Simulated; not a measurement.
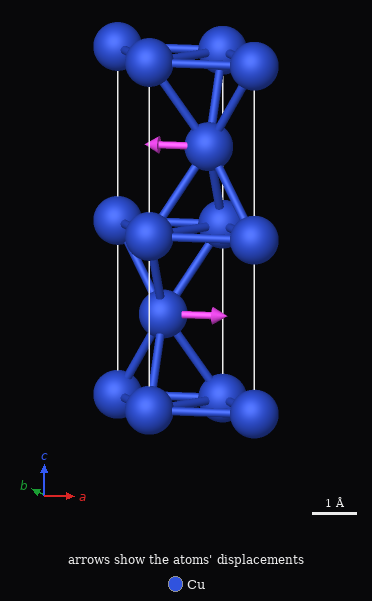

The lowest optical mode of crystalline Cu relaxed at 18 GPa, space group P6₃/mmc (No. 194), at the zone centre. The pink arrows are the displacements of the atoms (eigenvector over the root of the mass), of arbitrary overall length and sign. Style: ball-and-stick. Shown: the cell of the calculation, slightly off an axis.

All numbers below come from an electronic-structure code, DFT PBE, scalar-relativistic, plane waves, PAW. Settings: plane-wave cutoff 420 eV; k-point mesh 18 × 18 × 6; occupations fermi dirac; smearing width 0.15 eV; target pressure 18 GPa; no spin polarisation.

The frequencies depend somewhat on the k-mesh and the smearing.

Q: Is this crystal at a minimum with respect to the drawn distortion?

A: Yes: this softest mode has a real frequency, and so have all others here. That speaks for this wave vector alone: the rest of the zone isn't judged here. This is the E₂g mode (doubly degenerate; one member of the set is drawn) at 91 cm⁻¹, the lowest optical level, Raman-active by symmetry. The Cu (2a) atoms stay at rest; atoms of one kind move against one another, with no net shift of their sublattice.

Time and hardware: the PBE phonon run behind this took 8.2 min on one thread of Intel Xeon 6975P-C (Granite Rapids), with a peak memory of 2.3 GiB. Command: `dft run input.yaml --threads 1 --pin off --max-ram 3072MiB --backend cpu --events-out ev --progress --plain --runs-dir out`. The host was shared, so the time is rough. The program was a development build.
